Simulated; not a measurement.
This input was run:

```yaml
crystal:
  lattice:
    - [6.40523845, 0.0, 0.0]
    - [0.0, 6.40523845, 0.0]
    - [0.0, 0.0, 4.18432545]
  atoms:
    - { symbol: Ca, position: [0.0, 0.0, 0.0] }
    - { symbol: Ca, position: [0.5, 0.5, 0.5] }
    - { symbol: Cl, position: [0.19679613, 0.80320387, 0.5] }
    - { symbol: Cl, position: [0.30320387, 0.30320387, 0.0] }
    - { symbol: Cl, position: [0.80320387, 0.19679613, 0.5] }
    - { symbol: Cl, position: [0.69679613, 0.69679613, 0.0] }
kpoints:
  mp_grid: { grid: [4, 4, 7] }
  band_path:
    path:
      - [0.0, 0.0, 0.0]
      - [0.0, 0.5, 0.0]
      - [0.5, 0.5, 0.0]
      - [0.0, 0.0, 0.0]
      - [0.0, 0.0, 0.5]
      - [0.0, 0.5, 0.5]
      - [0.5, 0.5, 0.5]
      - [0.0, 0.0, 0.5]
    npoints: 6
scf:
  occupations: { method: fermi_dirac, width: 0.05 }
hamiltonian:
  xc: r2scan
  pseudopotentials: { kind: all_electron, lapw: { basis_error: 0.002 } }
output:
  forces: true
  stress: true
  eigenvalues: true
```

System: rutile-type CaCl$_{2}$, space group P4_2/mnm, 6 atoms in the cell.

r2SCAN, all-electron LAPW, no spin polarisation, no spin-orbit coupling, 4×4×7 k mesh.

What will the density of states look like?

There is a gap; over the k points computed it is 5.92 eV (direct to within 0.02 eV). Within the window shown, the tallest peak of the filled states lies 1.2 eV under the valence-band top, at about 14 states per eV and cell.

LDA, GGA and most meta-GGA functionals understate gaps. The cell comes from a database of computed structures, and whether it is the stable form of this composition wasn't checked.

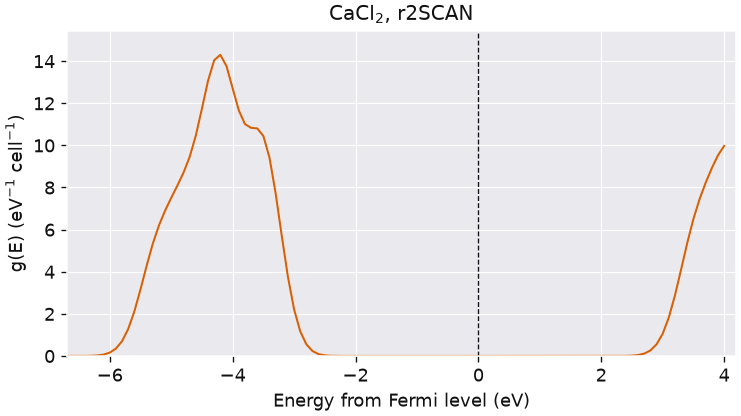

Density of states. Energies are counted from the Fermi level. The DOS curve is built from the levels of the k mesh with Gaussians 0.55 eV wide, which also blur the band edges; ripples of that width can come from the mesh.

Time and hardware: a run of the r2SCAN band structure behind this (6 atoms in its input) took 24 s of wall time on 4 threads of Intel Xeon at 2.5 GHz (Skylake/Cascade Lake). Command: `dft run input.yaml --threads 4 --pin off --max-ram 12288MiB --backend cpu --events-out ev --progress --plain --runs-dir out`. The host was shared with other jobs. The program was a development build.
